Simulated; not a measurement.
FeS₂: single-point calculation (part 1 of 3)

- system: FeS₂ (Pnnm, 6 atoms in the cell)
- method: DFT LDA+U, non-collinear, scalar-relativistic, plane waves, PAW, Ueff = 1 eV on Fe atom 1 d; Ueff = 1 eV on Fe atom 2 d

The structure derives from an entry of the Crystallography Open Database. It belongs to a series of runs on one base structure; here: canted directions free. Figures and captions count atoms from 1; the log counts them from 0 in places.

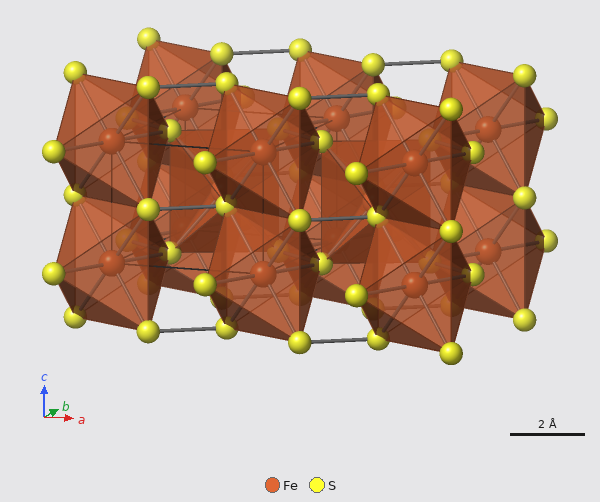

*The structure (polyhedral view of the cell of the calculation, repeated 2 × 1 × 1, seen slightly off an axis; polyhedra are completed across the faces of the cell).*

## Key numbers

```csv
quantity,value
outcome,converged
space group (tolerance 0.01 Å),Pnnm (58)
electrons treated,56
free energy,−12320.8947 eV
Fermi energy,12.552 eV
gap on the k-point mesh,1.04 eV
net moment of the cell,0.00 μB
integrated absolute moment,0.00 μB
pressure,−11.04 GPa
largest force (length of the vector),0.391 eV/Å
hardware,"4 threads of Arm Neoverse N1, 24 GiB of memory available, shared host"
wall time,98 s (CPU time 6.5 min)
peak memory,0.88 GiB
```

## Notes

The program warns: starting moments were lost or changed; the typed occupations were not kept. The cell is under a tension of 11.0 GPa at this level, so it is not at its volume of zero pressure.

## Input
```yaml
crystal:
  lattice:
    - [4.44459993, 0.0, 0.0]
    - [0.0, 5.42459991, 0.0]
    - [0.0, 0.0, 3.38639995]
  atoms:
    - { symbol: Fe, position: [0.0, 0.0, 0.0], spin: 4.0, spin_axis: [0.0, 0.0, 1.0] }
    - { symbol: Fe, position: [0.5, 0.5, 0.5], spin: 4.0, spin_axis: [0.866025, 0.0, -0.5] }
    - { symbol: S, position: [0.2004, 0.3787, 0.0] }
    - { symbol: S, position: [0.7996, 0.6213, 0.0] }
    - { symbol: S, position: [0.7004, 0.1213, 0.5] }
    - { symbol: S, position: [0.2996, 0.8787, 0.5] }
basis:
  ecutwfc: 420
  ecutrho_ratio: 4
kpoints:
  mp_grid: { grid: [4, 4, 6] }
hamiltonian:
  xc: lda
  hubbard:
    sites:
      - { site: 0, l: d, u_eff: 1.0, starting_ns: [{ occupation_matrix: s0 }] }
      - { site: 1, l: d, u_eff: 1.0, starting_ns: [{ occupation_matrix: s1 }] }
    occupation_matrices:
      s0:
        spinor_matrix:
          - [[0.97, 0.0], [0.0, 0.0], [0.0, 0.0], [0.0, 0.0], [0.0, 0.0], [0.0, 0.0], [0.0, 0.0], [0.0, 0.0], [0.0, 0.0], [0.0, 0.0]]
          - [[0.0, 0.0], [0.18517, 0.0], [0.36004, 0.0], [0.0, 0.0], [0.0, 0.0], [0.0, 0.0], [0.0, 0.0], [0.0, 0.0], [0.0, 0.0], [0.0, 0.0]]
          - [[0.0, 0.0], [0.36004, 0.0], [0.80483, 0.0], [0.0, 0.0], [0.0, 0.0], [0.0, 0.0], [0.0, 0.0], [0.0, 0.0], [0.0, 0.0], [0.0, 0.0]]
          - [[0.0, 0.0], [0.0, 0.0], [0.0, 0.0], [0.97, 0.0], [0.0, 0.0], [0.0, 0.0], [0.0, 0.0], [0.0, 0.0], [0.0, 0.0], [0.0, 0.0]]
          - [[0.0, 0.0], [0.0, 0.0], [0.0, 0.0], [0.0, 0.0], [0.97, 0.0], [0.0, 0.0], [0.0, 0.0], [0.0, 0.0], [0.0, 0.0], [0.0, 0.0]]
          - [[0.0, 0.0], [0.0, 0.0], [0.0, 0.0], [0.0, 0.0], [0.0, 0.0], [0.02, 0.0], [0.0, 0.0], [0.0, 0.0], [0.0, 0.0], [0.0, 0.0]]
          - [[0.0, 0.0], [0.0, 0.0], [0.0, 0.0], [0.0, 0.0], [0.0, 0.0], [0.0, 0.0], [0.02, 0.0], [0.0, 0.0], [0.0, 0.0], [0.0, 0.0]]
          - [[0.0, 0.0], [0.0, 0.0], [0.0, 0.0], [0.0, 0.0], [0.0, 0.0], [0.0, 0.0], [0.0, 0.0], [0.02, 0.0], [0.0, 0.0], [0.0, 0.0]]
          - [[0.0, 0.0], [0.0, 0.0], [0.0, 0.0], [0.0, 0.0], [0.0, 0.0], [0.0, 0.0], [0.0, 0.0], [0.0, 0.0], [0.02, 0.0], [0.0, 0.0]]
          - [[0.0, 0.0], [0.0, 0.0], [0.0, 0.0], [0.0, 0.0], [0.0, 0.0], [0.0, 0.0], [0.0, 0.0], [0.0, 0.0], [0.0, 0.0], [0.02, 0.0]]
      s1:
        spinor_matrix:
          - [[0.2575, 0.0], [0.0, 0.0], [0.0, 0.0], [0.0, 0.0], [0.0, 0.0], [0.41136, 0.0], [0.0, 0.0], [0.0, 0.0], [0.0, 0.0], [0.0, 0.0]]
          - [[0.0, 0.0], [0.06129, 0.0], [-0.09001, 0.0], [0.0, 0.0], [0.0, 0.0], [0.0, 0.0], [0.07152, 0.0], [-0.1559, 0.0], [0.0, 0.0], [0.0, 0.0]]
          - [[0.0, 0.0], [-0.09001, 0.0], [0.21621, 0.0], [0.0, 0.0], [0.0, 0.0], [0.0, 0.0], [-0.1559, 0.0], [0.33984, 0.0], [0.0, 0.0], [0.0, 0.0]]
          - [[0.0, 0.0], [0.0, 0.0], [0.0, 0.0], [0.2575, 0.0], [0.0, 0.0], [0.0, 0.0], [0.0, 0.0], [0.0, 0.0], [0.41136, 0.0], [0.0, 0.0]]
          - [[0.0, 0.0], [0.0, 0.0], [0.0, 0.0], [0.0, 0.0], [0.2575, 0.0], [0.0, 0.0], [0.0, 0.0], [0.0, 0.0], [0.0, 0.0], [0.41136, 0.0]]
          - [[0.41136, 0.0], [0.0, 0.0], [0.0, 0.0], [0.0, 0.0], [0.0, 0.0], [0.7325, 0.0], [0.0, 0.0], [0.0, 0.0], [0.0, 0.0], [0.0, 0.0]]
          - [[0.0, 0.0], [0.07152, 0.0], [-0.1559, 0.0], [0.0, 0.0], [0.0, 0.0], [0.0, 0.0], [0.14387, 0.0], [-0.27003, 0.0], [0.0, 0.0], [0.0, 0.0]]
          - [[0.0, 0.0], [-0.1559, 0.0], [0.33984, 0.0], [0.0, 0.0], [0.0, 0.0], [0.0, 0.0], [-0.27003, 0.0], [0.60863, 0.0], [0.0, 0.0], [0.0, 0.0]]
          - [[0.0, 0.0], [0.0, 0.0], [0.0, 0.0], [0.41136, 0.0], [0.0, 0.0], [0.0, 0.0], [0.0, 0.0], [0.0, 0.0], [0.7325, 0.0], [0.0, 0.0]]
          - [[0.0, 0.0], [0.0, 0.0], [0.0, 0.0], [0.0, 0.0], [0.41136, 0.0], [0.0, 0.0], [0.0, 0.0], [0.0, 0.0], [0.0, 0.0], [0.7325, 0.0]]
    ns_hold: { iters: 8 }
scf:
  occupations: { method: gaussian, width: 0.05 }
  lower_state_search: "off"
  max_iter: 150
output:
  forces: true
  stress: true
  eigenvalues: true
  populations: true
  hubbard: { sites: [{ site: 0, l: d }, { site: 1, l: d }] }
  write_density: true
  write_potential: true
  elf: true
  volumetric_format: npy
magnetization:
  noncollinear: true
  spin_orbit: false
```

Launched with:
```bash
dft run input.yaml --threads 4 --pin off --max-ram 6144MiB --backend cpu --events-out ev --progress --plain --runs-dir out
```

## Output
```
Fe: projections on atomic orbitals take those of the free atom [Ne] 3s2 3p6 3d6 4s2, of charge +0.00 (hamiltonian.pseudopotentials.projection_atoms); the dataset's partial waves leave at most 1.1e-6 of an orbital's norm unspanned inside its sphere
S: projections on atomic orbitals take those of the free atom [Ne] 3s2 3p4, of charge +0.00 (hamiltonian.pseudopotentials.projection_atoms); the dataset's partial waves leave at most 1.6e-7 of an orbital's norm unspanned inside its sphere
Engine: dft, aarch64-unknown-linux-gnu
Pseudopotentials: kind: paw
Pseudopotential: Fe, paw, valence charge 16, recommended cutoff 420 eV (normal), Fe.paw
Pseudopotential: S, paw, valence charge 6, recommended cutoff 420 eV (normal), S.paw
Functional definition: SPW92
  exchange = slater_x
  correlation = pw_c
Crystal: 6 atoms, lattice volume = 81.647 Å³
Basis set: ecut = 420 eV, 1607 PW (Γ)
Bands: 68, of which v1, the nominal top of the filled ones, is band 56 counted from 1 (55 counted from 0)
Symmetry: 2 space group operations
Magnetic group: BNS 2.4 (UNI 4), of the structure as read, at distance tolerance 4.3e-5 Å
k-points: 52 of 96
Non-local potential: Fe, projectors of the file, l = 0: 3, l = 1: 2, l = 2: 3, l = 3: 1
Non-local potential: S, projectors of the file, l = 0: 2, l = 1: 2, l = 2: 2
PAW form: soft (Blöchl's): semilocal exchange-correlation on the pseudo side does not see the compensation charge
PAW frozen core: Fe, regenerated for the run's functional, and the local potential with it (the file was generated under x = pbe(κ = 0.804, μ = 0.2195149727645171), c = pbe(β = 0.06672455060314922))
PAW frozen core: S, regenerated for the run's functional, and the local potential with it (the file was generated under x = pbe(κ = 0.804, μ = 0.2195149727645171), c = pbe(β = 0.06672455060314922))
PAW one-centre angular grid: Fe, 590 points (default); XC on 64 Gauss nodes
PAW one-centre angular grid: S, 110 points (default); XC on 64 Gauss nodes
Initial density: superposition of atomic densities (chi_scale 0.1, normalization cell, long waves kept (reshape's long-wave potential 0.00 eV rms))
Starting moments: Σ|m| = 8 μB on 2 of 6 sites
Initial wavefunctions: pseudopotential atomic-orbital guess
Functional: x = slater, c = lda
```
